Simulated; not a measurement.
Input file:

```
crystal:
  lattice:
    - [0.1071741231, 2.225074595, 2.167530037]
    - [2.0685014751, 0.1181545781, 2.156549582]
    - [2.2527133883, 2.3983060532, -0.0660573351]
  atoms:
    - { symbol: Al, position: [-0.0015515374, 0.0040312659, -0.0016331834] }
    - { symbol: "N", position: [0.7515515374, 0.7459687341, 0.7516331834] }
basis:
  ecutwfc: 500
kpoints:
  mp_grid: { grid: [8, 8, 8] }
hamiltonian:
  xc: r2scan
scf:
  occupations: { method: gaussian, width: 0.05 }
output:
  forces: true
  stress: true
  eigenvalues: true
  write_density: true
  write_potential: true
  elf: true
  volumetric_format: npy
```

Run with:

```sh
dft run input.yaml --threads 1 --pin off --max-ram 2560MiB --backend cpu --events-out ev --progress --plain --runs-dir out
```

Below, planes, directions and counts refer to the conventional cell (a = 2.88 Å, b = 2.99 Å, c = 3.10 Å, α = 92.21°, β = 115.67°, γ = 116.08°).

Space group P1; a cell that goes back to a database of computed crystals (as listed there, or changed since), not necessarily the ambient phase; not relaxed (largest force 1.5 eV/Å); computed pressure about 6 GPa in this cell.

Method: DFT r2SCAN, scalar-relativistic, plane waves, PAW.

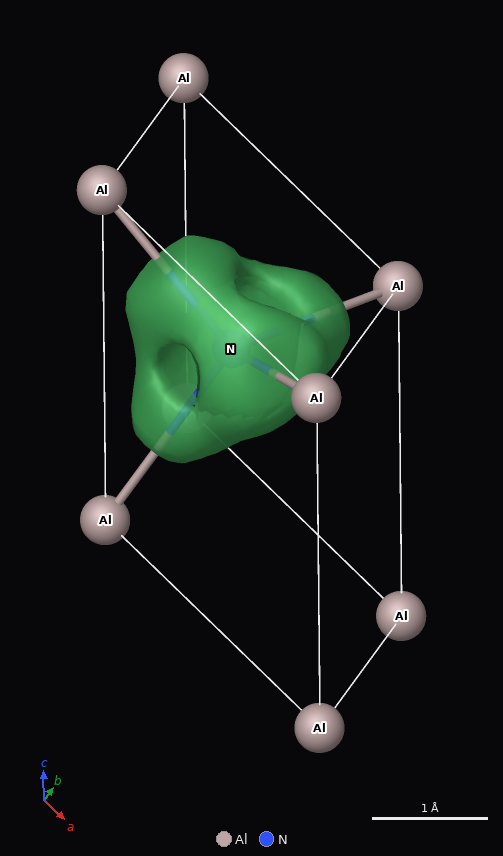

AlN. Isosurface of the ELF at 0.8 (green), seen slightly off an axis. Only the valence region is drawn (cores and ρ < 0.01 e/Å³ removed). Sticks mark near contacts.

**Where are the electrons localised?**

The surface consists of one region on N in which the atom's valence shell and bonds are merged, counted in one cell of 2 atoms. Regions shared between cells count once. Along the contacts the grid gives the following. Al–N (1.78 Å): the ELF peaks at about 0.90 in the valence shell of N, 0.7 Å from its nucleus, and is about 0.85 at the midpoint. Al–N (1.94 Å): the ELF peaks at about 0.90 in the valence shell of N, 0.8 Å from its nucleus, and is about 0.85 at the midpoint.

**Does the calculation give a band gap?**

It is gapped, with a Kohn–Sham gap of 3.2 eV on the k-point mesh (the band edges may lie off the mesh, which would make the gap smaller).

The r2SCAN single point behind this (2 atoms in its input) took 12 s of wall time on one thread of Intel Xeon 6975P-C (Granite Rapids), with a peak memory of 0.45 GiB. The host was shared, so the time is rough. The program was a development build.
